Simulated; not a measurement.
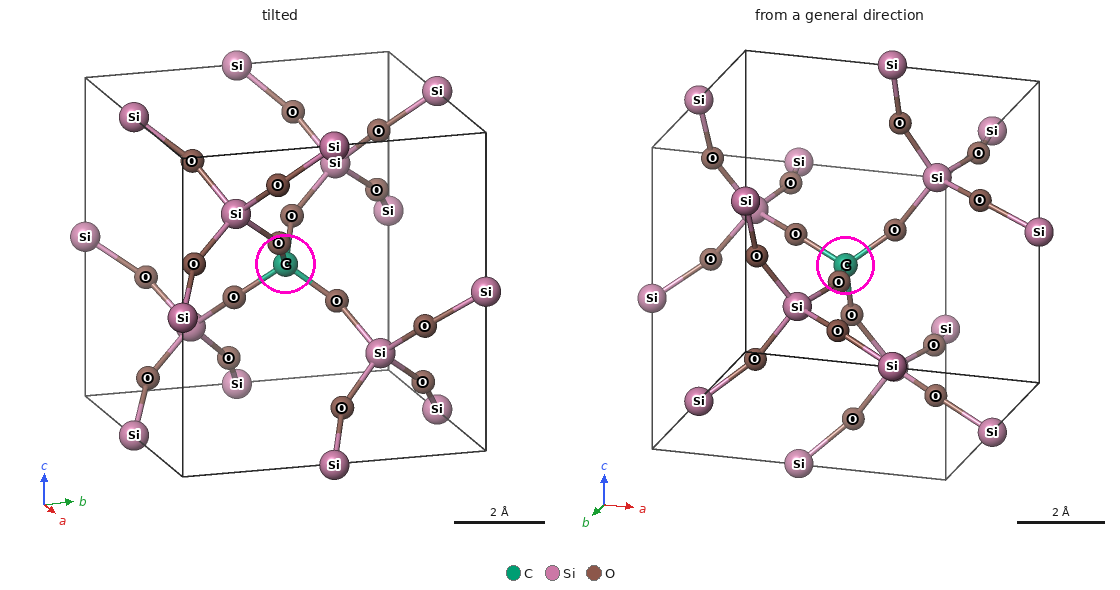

Ball-and-stick drawing of the structure, looking slightly off an axis and from a general direction. The supercell is drawn as a box. The host is SiO$_{2}$, in a cell of 24 sites, and the cell is neutral. A ring marks the defect's site.

> Spot the defect.

Carbon on a silicon site (a substitutional impurity). It is bonded to four O in a tetrahedral arrangement at about 1.4 Å.

The atoms were relaxed in the host's cell with DFT PBE, scalar-relativistic, plane waves, PAW.

The PBE relaxation behind this (24 atoms in its input) took 7.1 s of wall time on 8 threads of Arm Neoverse V1, with a peak memory of 0.53 GiB. The machine was shared with other jobs. The program was a development build.
